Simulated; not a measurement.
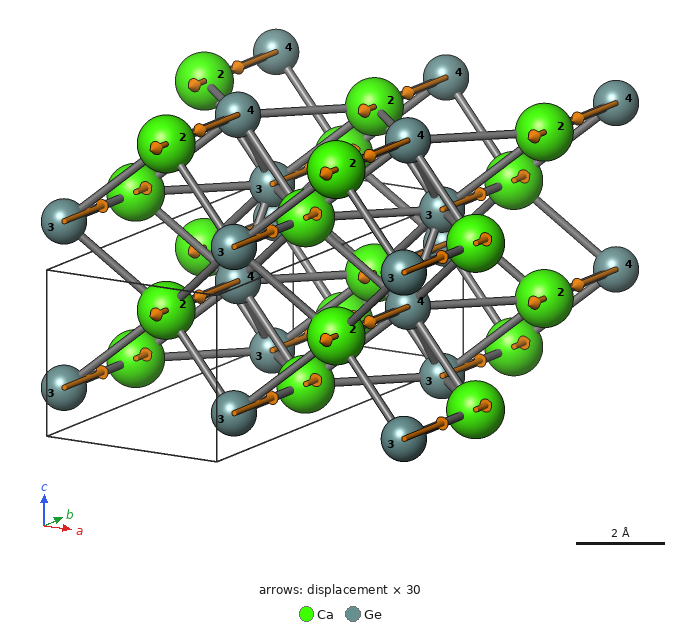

This is a relaxation of crystalline CaGe (a generated structure, set up in Cmcm) (coarse preliminary run). The starting structure is drawn; orange arrows show the displacements (the part carried along by the change of the cell is left out), magnified 30 times.

The picture is a ball-and-stick view of the conventional cell (2 times the calculation's cell), repeated 2 × 1 × 2 with one cell outlined, seen from a free direction. Lengths and directions refer to the drawn axes.

Case: Si → Ge on all its sites, cell and atoms relaxed.

Level of theory: DFT PBEsol, scalar-relativistic, plane waves, PAW.

Input file:
```yaml
crystal:
  lattice:
    - [2.2843388166, -5.4434979857, 0.0]
    - [2.2843388166, 5.4434979857, 0.0]
    - [0.0, 0.0, 3.9439208493]
  atoms:
    - { symbol: Ca, position: [0.6395288177, 0.3604711823, 0.25] }
    - { symbol: Ca, position: [0.3604711823, 0.6395288177, 0.75] }
    - { symbol: Ge, position: [0.9307758872, 0.0692241128, 0.25] }
    - { symbol: Ge, position: [0.0692241128, 0.9307758872, 0.75] }
basis:
  ecutwfc: 420
kpoints:
  mp_grid: { grid: [6, 6, 6] }
hamiltonian:
  xc: pbesol
scf:
  occupations: { method: gaussian, width: 0.1 }
output:
  forces: true
  stress: true
  eigenvalues: true
relax:
  adjacent_minimum: "off"
  f_tol: 0.05
  max_steps: 60
  cell: { stress_tol: 0.5 }
```

Run as
```bash
dft run input.yaml --threads 1 --pin off --max-ram 2560MiB --backend cpu --events-out ev --progress --plain --runs-dir out
```

Q: Atoms of which element are displaced furthest, and by how much?

A: Germanium: up to 0.066 Å, against 0.024 Å for calcium.

Q: What happened in the run?

A: The largest moves relative to the cell, 0.066 Å, are those of Ge3 and Ge4. Ge3 goes along +b. Largest moves by element: Ge 0.066 Å, Ca 0.024 Å. The drawn cell changes as follows: a 4.569 → 4.484 Å (−1.9 %), b 10.887 → 10.722 Å (−1.5 %), c 3.944 → 3.991 Å (+1.2 %); the volume changes by −2.2 %. Some distances before and after: Ca1–Ge3 3.171 → 3.081 Å, Ge3–Ge4 2.482 → 2.568 Å, Ca1–Ge4 3.113 → 3.074 Å, Ca1–Ge3 (another image) 3.222 → 3.197 Å. The space group stays Cmcm (No. 63). Over 2 accepted moves (3 points after the start) the energy falls by 18.5 meV per atom. The largest force component goes from 0.8 to 0.02 eV/Å. Pressure: −0.37 GPa at the start and 0.08 GPa at the end. The SCF was repeated once at an unchanged geometry on a basis and grid sized afresh for the cell, which shifted the energy by less than 0.05 meV per atom at most. The run took 23 s on 1 thread of Intel(R) Xeon(R) Platinum 8488C (Sapphire Rapids), with other jobs on the host, peak memory 0.47 GiB.
